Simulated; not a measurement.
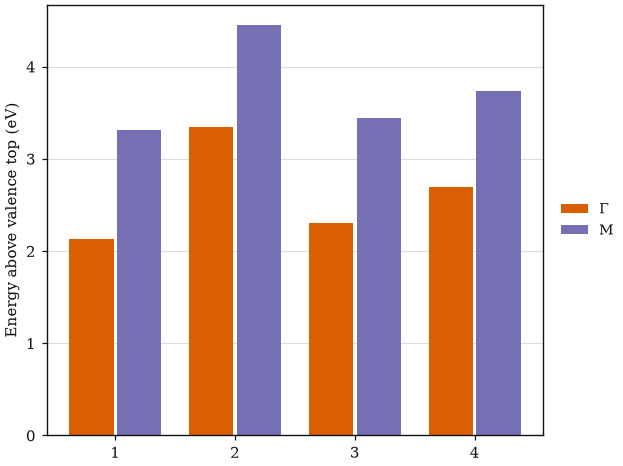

Lowest conduction level at each named k point, counted from the valence-band top at Γ, by several methods on one cell of ZnS, space group P6_3mc, 8 atoms in the cell; a = 3.823 Å, c = 12.520 Å (hexagonal axes). All runs are without spin-orbit coupling and carry no moments.

Which column is which method? They are PBE, HSE06, r2SCAN and RPBE.

1 is PBE; 2 is HSE06; 3 is RPBE; 4 is r2SCAN.

| method | program | Γ (eV) | M (eV) |
| --- | --- | --- | --- |
| PBE | unnamed code | 2.13 | 3.31 |
| RPBE | unnamed code | 2.30 | 3.44 |
| r2SCAN | unnamed code | 2.69 | 3.74 |
| HSE06 | unnamed code | 3.35 | 4.45 |

Does HSE06 shift these levels rigidly from PBE?

The shifts are +1.22 eV at Γ and +1.14 eV at M, and at points that aren't plotted +1.22 eV (A) and +1.13 eV (L): over the named points that both runs hold, a spread of 0.09 eV on a mean of 1.18 eV, so one shift describes them well.

Settings. PBE: built-in PAW, 14×14×4 k mesh, 420 eV cutoff, Fermi-Dirac smearing of 0.05 eV. RPBE: built-in PAW, 8×8×3 k mesh, 420 eV cutoff, Fermi-Dirac smearing of 0.05 eV. r2SCAN: built-in PAW, 8×8×3 k mesh, 500 eV cutoff, Fermi-Dirac smearing of 0.05 eV. HSE06: built-in PAW, 6×6×2 k mesh, 420 eV cutoff, Fermi-Dirac smearing of 0.05 eV.

These are four of the 15 methods that were run on this cell. LDA, GGA and most meta-GGA functionals understate gaps. RPBE, r2SCAN and HSE06: the PAW data sets were made with another functional.

Wall times with 8 atoms in the input: RPBE single point, 6.7 s on 2 threads; r2SCAN single point, 16 s on 2 threads; PBE single point, 27 s on 2 threads; HSE06 band structure, 3.1 min on one NVIDIA H100 GPU, with 2 threads. They ran on 2 threads of AMD EPYC 7R13 (Zen 3) or Intel Xeon Platinum 8488C (Sapphire Rapids), plus one NVIDIA H100 GPU for one of the runs. The times give a sense of scale, and aren't a controlled comparison. The hosts were shared, and the program was a development build.
